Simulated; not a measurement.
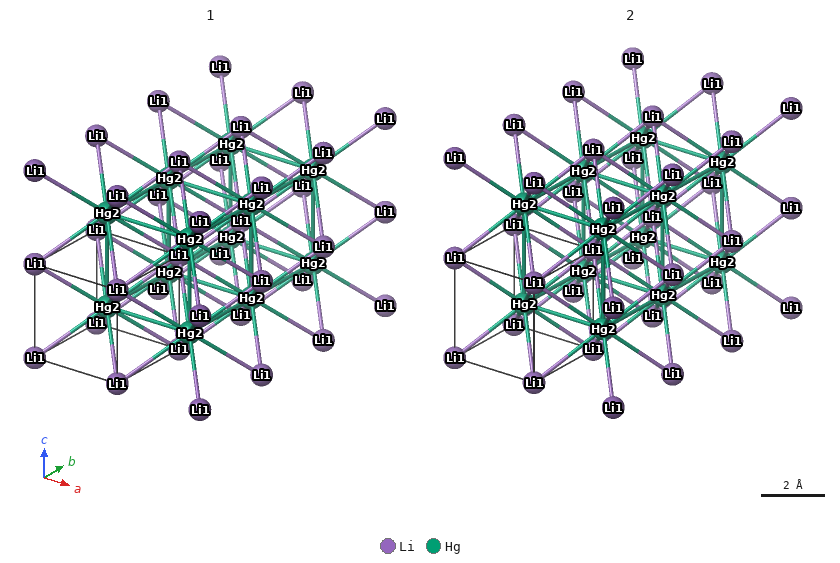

Two geometries of solid LiHg (set up in Pm-3m): one is the relaxed structure, the other was perturbed away from it. A ball-and-stick model of the cell of the calculation, repeated 2 × 3 × 2 with one cell outlined, seen from a free direction.

Level of theory: DFT r2SCAN, scalar-relativistic, plane waves, PAW. Set-up: plane-wave cutoff 500 eV; k-point mesh 12 × 12 × 12; occupations gaussian; smearing width 0.1 eV; no spin polarisation.

Question: Which is the distorted one, and what does the distortion cost?

Answer: Structure 2 is the perturbed one. Biaxial strain in the a–b plane, −4.0 %, is applied. The c axis and the atoms are relaxed. The energy rises by 3.9 meV per atom. The pressure goes from 0.0 to 0.9 GPa. The principal stresses (compression positive) are 0.0 GPa along c and 1.4 GPa across it. The volume changes by −1.8 %, with a = b 3.295 → 3.163 Å (−4.0 %), c 3.295 → 3.509 Å (+6.5 %). No atom moves by more than 0.005 Å relative to the cell. Some distances before and after: Hg–Hg 3.295 → 3.163 to 3.509 Å, Hg–Li 2.853 → 2.843 Å. The space group (tolerance 0.01 Å) goes from Pm-3m (No. 221) to P4/mmm (No. 123).

Wall times with 2 atoms in the input, where recorded: r2SCAN single point, 4.6 s; r2SCAN cell relaxation, 26 s. They ran on one thread (processor not recorded). Each time covers all that its run computed. The program was a development build.
